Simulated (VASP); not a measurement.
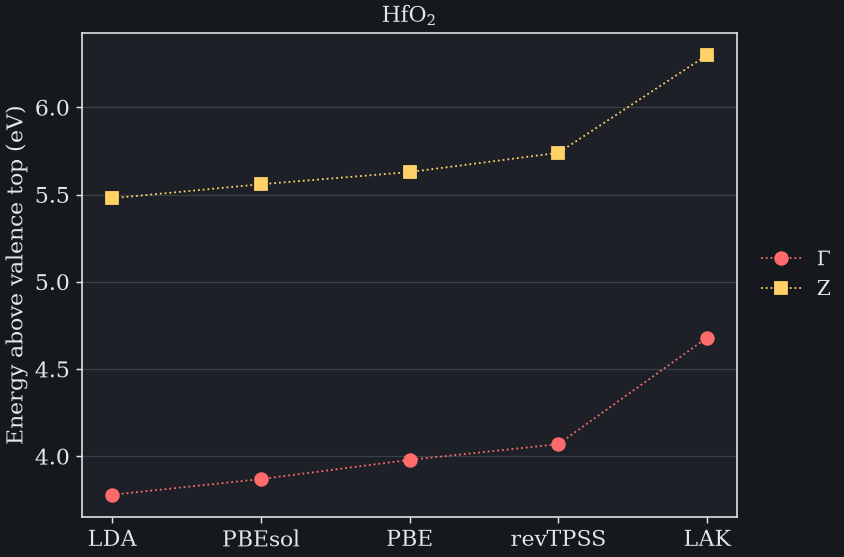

Lowest conduction level at each named k point, counted from the valence-band top at Γ, by several methods on one cell of rutile-type HfO₂, space group P4_2/mnm, 6 atoms in the cell; a = 4.814 Å, c = 3.205 Å (tetragonal axes). All runs are without spin-orbit coupling and carry no moments.

### How do the methods rank at Γ?

From low to high: LDA 3.78, PBEsol 3.87, PBE 3.98, revTPSS 4.07, LAK 4.68 eV.

### Do the methods agree on which of these conduction levels is lowest?

Yes: all put it at Γ.

```
 method  program  Γ (eV)  Z (eV)
    LDA     VASP    3.78    5.48
 PBEsol     VASP    3.87    5.56
    PBE     VASP    3.98    5.63
revTPSS     VASP    4.07    5.74
    LAK     VASP    4.68    6.30
```

Settings. LDA: VASP PAW LDA potentials, release 64 (Hf_pv, O), 7×7×10 k mesh, 900 eV cutoff, Gaussian smearing of 0.05 eV (VASP 6.6.1). PBEsol: VASP PAW PBE potentials, release 64 (Hf_pv, O), 6×6×8 k mesh, 520 eV cutoff, Fermi-Dirac smearing of 0.05 eV (VASP 6.6.1). PBE: VASP PAW PBE potentials, release 64 (Hf_pv, O), 8×8×12 k mesh, 800 eV cutoff, Gaussian smearing of 0.01 eV (VASP 6.6.1). revTPSS: VASP PAW PBE potentials, release 64 (Hf_pv, O), 6×6×8 k mesh, 520 eV cutoff, Fermi-Dirac smearing of 0.05 eV (VASP). LAK: VASP PAW PBE potentials, release 64 (Hf_pv, O), 6×6×8 k mesh, 520 eV cutoff, Fermi-Dirac smearing of 0.05 eV (VASP).

These are five of the 15 methods that were run on this cell. Spin-orbit coupling is left out, which matters for Hf. The usual form of HfO2 is monoclinic. LDA, GGA and most meta-GGA functionals understate gaps. PBEsol, revTPSS and LAK: the PAW data sets were made with another functional.

Run times: 5 timed runs behind this (inputs of 6 atoms) needed 95 s to 35 min of wall time each (median 6.6 min), on one MPI rank of various Intel Xeon processors. Among them: LDA single point, 95 s; PBEsol band structure, 4 min; LAK band structure, 6.6 min; revTPSS band structure, 7 min. Launch command: `mpirun -np 1 vasp_std > vasp.out`. Each time covers all that its run computed. The hosts were shared with other jobs.
